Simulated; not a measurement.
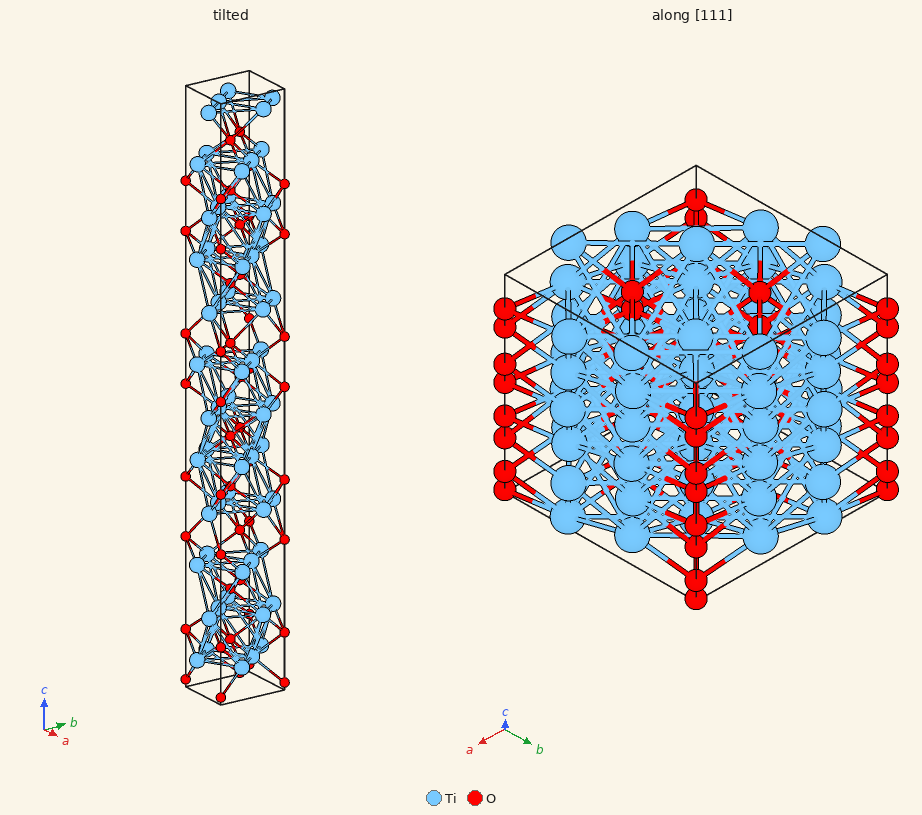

Shown here is a ball-and-stick view of the crystal, taken slightly off an axis and along [111]. The edges of the conventional unit cell are marked.

Summary of the structure:

- Its composition is Ti₃O₂.
- The atoms follow space group R3 (No. 146); the Bravais lattice is rhombohedral (trigonal R).
- In the cell are 36 Ti, 24 O, which makes 12 formula units.
- By contacts within bonding range, the coordination numbers are Ti 13 to 16 (mean 14.5) and O 6. Some metal-metal contacts may not be counted.

Provenance: a structure listed in the Materials Project. The crystal was then opened or pressed together across a cut. It was set up as input for a calculation with the program.

The PBEsol single point behind this was stopped at its time limit after 3.5 min of wall time on 2 threads of Arm Neoverse V2. Shared host; development build.
